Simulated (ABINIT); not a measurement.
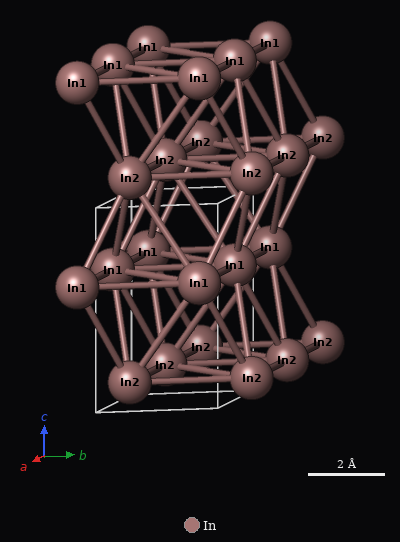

*The structure as given in the input (ball-and-stick view of the cell of the calculation, repeated 3 × 2 × 2, seen slightly off an axis; atoms are numbered from 1 in the order of the input).*

Geometry relaxation of In (part 1 of 3)

In (P6₃/mmc, 2 atoms in the cell), computed with Kohn-Sham DFT of a periodic cell, LDA, HGH LDA, no spin polarisation (ABINIT 10.8.3).

The structure derives from a Materials Project entry.

Input file
```
# Pseudopotentials
pp_dirpath "./"
pseudos "In.hgh"

# Structure
acell 3*1.0 Angstrom
rprim
     3.3354847820     0.0000000000     0.0000000000
    -1.6677423910     2.8886145552     0.0000000000
     0.0000000000     0.0000000000     5.5091429200
ntypat 1
znucl 49
natom 2
typat 1 1
chkprim 0
chksymtnons 0
tolsym 1.0e-6
xred
            2/3            1/3            3/4
            1/3            2/3            1/4

# Plane-wave basis
ecut 408.170794 eV
ecutsm 0.5

# k points
kptopt 1
ngkpt 7 7 4
nshiftk 1
shiftk 0.0 0.0 0.0

# Exchange and correlation
ixc 7

# Bands and occupations
nband 7
occopt 3
tsmear 0.00183747

# SCF cycle
nstep 80
tolvrs 1.0e-12

# Output
iomode 3
prteig 0
prtebands 0
prtwf 0
prtden 0

# Relaxation
ionmov 2
optcell 2
ntime 50
tolmxf 2.0e-5
dilatmx 1.08
```

Launch command:
```bash
abinit run.abi > log 2>&1
```

The program's output
```
.Version 10.8.3 of ABINIT
 Symmetries : space group P6_3/m m c (#194); Bravais hP (primitive hexag.)
================================================================================
 Values of the parameters that define the memory need of the present run
     intxc =       0    ionmov =       2      iscf =       7    lmnmax =       6
     lnmax =       6     mgfft =      40  mpssoang =       3    mqgrid =    3001
     natom =       2  nloc_mem =       1    nspden =       1   nspinor =       1
    nsppol =       1      nsym =      24    n1xccc =       0    ntypat =       1
    occopt =       3   xclevel =       1
       mpw =        1266          nfft =       23040          nkpt =          24
================================================================================
================================================================================

--------------------------------------------------------------------------------
------------- Echo of variables that govern the present computation ------------
--------------------------------------------------------------------------------
 -outvars: echo values of preprocessed input variables --------
            acell      1.8897261259E+00  1.8897261259E+00  1.8897261259E+00 Bohr
              amu      1.14820000E+02
          chkprim           0
      chksymtnons           0
          dilatmx      1.08000000E+00
             ecut      1.50000000E+01 Hartree
           ecutsm      5.00000000E-01 Hartree
           ionmov           2
              ixc           7
         kptrlatt        7    0    0      0    7    0      0    0    4
          kptrlen      4.16430852E+01
            natom           2
            nband           7
            ngfft          24      24      40
             nkpt          24
            nstep          80
             nsym          24
            ntime          50
           ntypat           1
           occopt           3
          optcell           2
           prtden           0
        prtebands           0
           prteig           0
            prtwf           0
            rprim      3.3354847820E+00  0.0000000000E+00  0.0000000000E+00
                      -1.6677423910E+00  2.8886145552E+00  0.0000000000E+00
                       0.0000000000E+00  0.0000000000E+00  5.5091429200E+00
          spgroup         194
           tolmxf      2.00000000E-05
           tolsym      1.00000000E-06
           tolvrs      1.00000000E-12
           tsmear      1.83747000E-03 Hartree
            typat      1  1
           xangst      1.6677423910E+00  9.6287151840E-01  4.1318571900E+00
                      -1.1156415586E-16  1.9257430368E+00  1.3772857300E+00
            xcart      3.1515763676E+00  1.8195634642E+00  7.8080784805E+00
                      -2.1082570004E-16  3.6391269284E+00  2.6026928268E+00
             xred      6.6666666667E-01  3.3333333333E-01  7.5000000000E-01
                       3.3333333333E-01  6.6666666667E-01  2.5000000000E-01
            znucl       49.00000

================================================================================

 chkinp: Checking input parameters for consistency.

================================================================================
== DATASET  1 ==================================================================

--- !DatasetInfo
iteration_state: {dtset: 1, }
dimensions: {natom: 2, nkpt: 24, mband: 7, nsppol: 1, nspinor: 1, nspden: 1, mpw: 1266, }
cutoff_energies: {ecut:  15.0, pawecutdg:  -1.0, }
electrons: {nelect:   6.00000000E+00, charge:   0.00000000E+00, occopt:   3.00000000E+00, tsmear:   1.83747000E-03, }
meta: {optdriver: 0, ionmov: 2, optcell: 2, iscf: 7, paral_kgb: 0, }
...

 Exchange-correlation functional for the present dataset will be:
  LDA: Perdew-Wang 92 LSD fit to Ceperley-Alder data - ixc=7
  J.P.Perdew and Y.Wang, PRB 45, 13244 (1992)

 Real(R)+Recip(G) space primitive vectors, cartesian coordinates (Bohr,Bohr^-1):
 R(1)=  6.3031527  0.0000000  0.0000000  G(1)=  0.1586508  0.0915971  0.0000000
 R(2)= -3.1515764  5.4586904  0.0000000  G(2)=  0.0000000  0.1831941  0.0000000
 R(3)=  0.0000000  0.0000000 10.4107713  G(3)=  0.0000000  0.0000000  0.0960544
 Unit cell volume ucvol=  3.5820298E+02 bohr^3
 Angles (23,13,12)=  9.00000000E+01  9.00000000E+01  1.20000000E+02 degrees

 getcut: wavevector=  0.0000  0.0000  0.0000  ngfft=  24  24  40
         ecut(hartree)=     17.496   => boxcut(ratio)=   2.02218

--- Pseudopotential description ------------------------------------------------
- pspini: atom type   1  psp file is ./In.hgh
  49.00000   3.00000     10605                znucl, zion, pspdat
    3    1    2    0      2001   0.00000      pspcod,pspxc,lmax,lloc,mmax,r2well

 pspatm : COMMENT -
  the projectors are not normalized,
  so that the KB energies are not consistent with
  definition in PRB44, 8503 (1991).
  However, this does not influence the results obtained hereafter.

   2.07104132E+02                                ecore*ucvol(ha*bohr**3)
--------------------------------------------------------------------------------

================================================================================

=== [ionmov= 2] Broyden-Fletcher-Goldfarb-Shanno method (forces)
================================================================================

--- Iteration: ( 1/50) Internal Cycle: (1/1)
--------------------------------------------------------------------------------

---SELF-CONSISTENT-FIELD CONVERGENCE--------------------------------------------

--- !BeginCycle
iteration_state: {dtset: 1, itime: 1, icycle: 1, }
solver: {iscf: 7, nstep: 80, nline: 4, wfoptalg: 0, }
tolerances: {tolvrs: 1.00E-12, }
...

     iter   Etot(hartree)      deltaE(h)  residm     vres2
 ETOT  1  -4.1072001256754    -4.107E+00 8.261E-03 6.396E+00
 ETOT  2  -4.1100866165934    -2.886E-03 1.017E-03 2.750E-01
 ETOT  3  -4.1101040654625    -1.745E-05 1.470E-04 5.713E-03
 ETOT  4  -4.1101054400581    -1.375E-06 4.514E-05 3.908E-05
 ETOT  5  -4.1101054495690    -9.511E-09 7.867E-06 2.977E-07
 ETOT  6  -4.1101054496241    -5.507E-11 4.862E-06 3.870E-09
 ETOT  7  -4.1101054496248    -7.381E-13 4.682E-07 3.885E-11
 ETOT  8  -4.1101054496248     1.066E-14 2.289E-06 3.545E-13

 At SCF step    8       vres2   =  3.54E-13 < tolvrs=  1.00E-12 =>converged.

 Cartesian components of stress tensor (hartree/bohr^3)
  sigma(1 1)=  1.41718262E-04  sigma(3 2)=  0.00000000E+00
  sigma(2 2)=  1.41718262E-04  sigma(3 1)=  0.00000000E+00
  sigma(3 3)=  1.75590786E-04  sigma(2 1)=  0.00000000E+00

--- !ResultsGS
iteration_state: {dtset: 1, itime: 1, icycle: 1, }
comment   : Summary of ground state results
lattice_vectors:
- [  6.3031527,   0.0000000,   0.0000000, ]
- [ -3.1515764,   5.4586904,   0.0000000, ]
- [  0.0000000,   0.0000000,  10.4107713, ]
lattice_lengths: [   6.30315,    6.30315,   10.41077, ]
lattice_angles: [ 90.000,  90.000, 120.000, ] # degrees, (23, 13, 12)
lattice_volume:   3.5820298E+02
convergence: {deltae:  1.066E-14, res2:  3.545E-13, residm:  2.289E-06, diffor: null, }
etotal    :  -4.11010545E+00
entropy   :   0.00000000E+00
fermie    :   6.47608000E-02
cartesian_stress_tensor: # hartree/bohr^3
- [  1.41718262E-04,   0.00000000E+00,   0.00000000E+00, ]
- [  0.00000000E+00,   1.41718262E-04,   0.00000000E+00, ]
- [  0.00000000E+00,   0.00000000E+00,   1.75590786E-04, ]
pressure_GPa:  -4.5017E+00
xred      :
- [  6.6667E-01,   3.3333E-01,   7.5000E-01, In]
- [  3.3333E-01,   6.6667E-01,   2.5000E-01, In]
cartesian_forces: # hartree/bohr
- [ -0.00000000E+00,  -0.00000000E+00,  -0.00000000E+00, ]
- [ -0.00000000E+00,  -0.00000000E+00,  -0.00000000E+00, ]
force_length_stats: {min:   0.00000000E+00, max:   0.00000000E+00, mean:   0.00000000E+00, }
...

 Integrated electronic density in atomic spheres:
 ------------------------------------------------
 Atom  Sphere_radius  Integrated_density
    1        2.00000          0.67565573
    2        2.00000          0.67565573

---OUTPUT-----------------------------------------------------------------------

 Cartesian coordinates (xcart) [bohr]
  3.15157636755661E+00  1.81956346421298E+00  7.80807848046292E+00
 -2.10825700041672E-16  3.63912692842595E+00  2.60269282682097E+00
 Reduced coordinates (xred)
  6.66666666666667E-01  3.33333333333333E-01  7.50000000000000E-01
  3.33333333333333E-01  6.66666666666667E-01  2.50000000000000E-01
 Cartesian forces (fcart) [Ha/bohr]; max,rms= 0.00000E+00 0.00000E+00 (free atoms)
 -0.00000000000000E+00 -0.00000000000000E+00 -0.00000000000000E+00
 -0.00000000000000E+00 -0.00000000000000E+00 -0.00000000000000E+00
 Gradient of E wrt nuclear positions in reduced coordinates (gred)
  0.00000000000000E+00 -0.00000000000000E+00  0.00000000000000E+00
  0.00000000000000E+00 -0.00000000000000E+00  0.00000000000000E+00
 Scale of Primitive Cell (acell) [bohr]
  1.88972612590778E+00  1.88972612590778E+00  1.88972612590778E+00
 Real space primitive translations (rprimd) [bohr]
  6.30315273511322E+00  0.00000000000000E+00  0.00000000000000E+00
 -3.15157636755661E+00  5.45869039263893E+00  0.00000000000000E+00
  0.00000000000000E+00  0.00000000000000E+00  1.04107713072839E+01
 Unitary Cell Volume (ucvol) [Bohr^3]=  3.58202984427476E+02
 Angles (23,13,12)= [degrees]
  9.00000000000000E+01  9.00000000000000E+01  1.19999999999557E+02
 Lengths [Bohr]
  6.30315273511322E+00  6.30315273519767E+00  1.04107713072839E+01
 Stress tensor in cartesian coordinates (strten) [Ha/bohr^3]
  1.41718262320007E-04  0.00000000000000E+00  0.00000000000000E+00
  0.00000000000000E+00  1.41718262257278E-04  0.00000000000000E+00
  0.00000000000000E+00  0.00000000000000E+00  1.75590786022847E-04
 Total energy (etotal) [Ha]= -4.11010544962478E+00

--- Iteration: ( 2/50) Internal Cycle: (1/1)
--------------------------------------------------------------------------------

---SELF-CONSISTENT-FIELD CONVERGENCE--------------------------------------------

--- !BeginCycle
iteration_state: {dtset: 1, itime: 2, icycle: 1, }
solver: {iscf: 7, nstep: 80, nline: 4, wfoptalg: 0, }
tolerances: {tolvrs: 1.00E-12, }
...

     iter   Etot(hartree)      deltaE(h)  residm     vres2
 ETOT  1  -4.1108383163753    -4.111E+00 2.428E-06 5.701E-04
 ETOT  2  -4.1108384040884    -8.771E-08 1.486E-06 4.255E-05
 ETOT  3  -4.1108384133539    -9.266E-09 7.768E-07 4.067E-07
 ETOT  4  -4.1108384134621    -1.082E-10 9.410E-07 1.542E-09
 ETOT  5  -4.1108384134626    -4.148E-13 5.165E-07 2.347E-11
 ETOT  6  -4.1108384134626    -3.819E-14 6.261E-07 3.776E-13

 At SCF step    6       vres2   =  3.78E-13 < tolvrs=  1.00E-12 =>converged.

 Cartesian components of stress tensor (hartree/bohr^3)
  sigma(1 1)=  1.30588760E-04  sigma(3 2)=  0.00000000E+00
  sigma(2 2)=  1.30588760E-04  sigma(3 1)=  0.00000000E+00
  sigma(3 3)=  1.64560951E-04  sigma(2 1)=  0.00000000E+00

--- !ResultsGS
iteration_state: {dtset: 1, itime: 2, icycle: 1, }
comment   : Summary of ground state results
lattice_vectors:
- [  6.2763546,   0.0000000,   0.0000000, ]
- [ -3.1381773,   5.4354825,   0.0000000, ]
- [  0.0000000,   0.0000000,  10.3559302, ]
lattice_lengths: [   6.27635,    6.27635,   10.35593, ]
lattice_angles: [ 90.000,  90.000, 120.000, ] # degrees, (23, 13, 12)
lattice_volume:   3.5329272E+02
convergence: {deltae: -3.819E-14, res2:  3.776E-13, residm:  6.261E-07, diffor: null, }
etotal    :  -4.11083841E+00
entropy   :   0.00000000E+00
fermie    :   6.81322349E-02
cartesian_stress_tensor: # hartree/bohr^3
- [  1.30588760E-04,   0.00000000E+00,   0.00000000E+00, ]
- [  0.00000000E+00,   1.30588760E-04,   0.00000000E+00, ]
- [  0.00000000E+00,   0.00000000E+00,   1.64560951E-04, ]
pressure_GPa:  -4.1752E+00
xred      :
- [  6.6667E-01,   3.3333E-01,   7.5000E-01, In]
- [  3.3333E-01,   6.6667E-01,   2.5000E-01, In]
cartesian_forces: # hartree/bohr
- [ -1.07253549E-29,   1.23845731E-29,  -0.00000000E+00, ]
- [  1.07253549E-29,  -1.23845731E-29,  -0.00000000E+00, ]
force_length_stats: {min:   1.63832503E-29, max:   1.63832503E-29, mean:   1.63832503E-29, }
...

 Integrated electronic density in atomic spheres:
 ------------------------------------------------
 Atom  Sphere_radius  Integrated_density
    1        2.00000          0.66596993
    2        2.00000          0.66596993

---OUTPUT-----------------------------------------------------------------------

 Cartesian coordinates (xcart) [bohr]
  3.13817728976821E+00  1.81182750304481E+00  7.76694768133154E+00
 -6.37876944029458E-17  3.62365500608962E+00  2.58898256044385E+00
 Reduced coordinates (xred)
  6.66666666666667E-01  3.33333333333333E-01  7.50000000000000E-01
  3.33333333333333E-01  6.66666666666667E-01  2.50000000000000E-01
 Cartesian forces (fcart) [Ha/bohr]; max,rms= 1.23846E-29 9.45887E-30 (free atoms)
 -1.07253549374567E-29  1.23845731203685E-29 -0.00000000000000E+00
  1.07253549374567E-29 -1.23845731203685E-29 -0.00000000000000E+00
 Gradient of E wrt nuclear positions in reduced coordinates (gred)
  6.73161305788597E-29 -1.00974195868290E-28 -0.00000000000000E+00
 -6.73161305788597E-29  1.00974195868290E-28 -0.00000000000000E+00
 Scale of Primitive Cell (acell) [bohr]
  6.27635457953642E+00  6.27635457962051E+00  1.03559302417754E+01
 Real space primitive translations (rprimd) [bohr]
  6.27635457953642E+00  0.00000000000000E+00  0.00000000000000E+00
 -3.13817728976821E+00  5.43548250913443E+00  0.00000000000000E+00
  0.00000000000000E+00  0.00000000000000E+00  1.03559302417754E+01
 Unitary Cell Volume (ucvol) [Bohr^3]=  3.53292721110641E+02
 Angles (23,13,12)= [degrees]
  9.00000000000000E+01  9.00000000000000E+01  1.19999999999557E+02
 Lengths [Bohr]
  6.27635457953642E+00  6.27635457962051E+00  1.03559302417754E+01
 Stress tensor in cartesian coordinates (strten) [Ha/bohr^3]
  1.30588760098973E-04  0.00000000000000E+00  0.00000000000000E+00
  0.00000000000000E+00  1.30588760035028E-04  0.00000000000000E+00
  0.00000000000000E+00  0.00000000000000E+00  1.64560951013442E-04
 Total energy (etotal) [Ha]= -4.11083841346260E+00

 Difference of energy with previous step (new-old):
           Absolute (Ha)=-7.32964E-04
           Relative     =-1.78316E-04

--- Iteration: ( 3/50) Internal Cycle: (1/1)
--------------------------------------------------------------------------------

---SELF-CONSISTENT-FIELD CONVERGENCE--------------------------------------------

--- !BeginCycle
iteration_state: {dtset: 1, itime: 3, icycle: 1, }
solver: {iscf: 7, nstep: 80, nline: 4, wfoptalg: 0, }
tolerances: {tolvrs: 1.00E-12, }
...
```

Timing: the LDA cell relaxation behind this (2 atoms in its input) took 23 s of wall time on one thread of Arm Neoverse V1. The host was shared, so the time is rough.
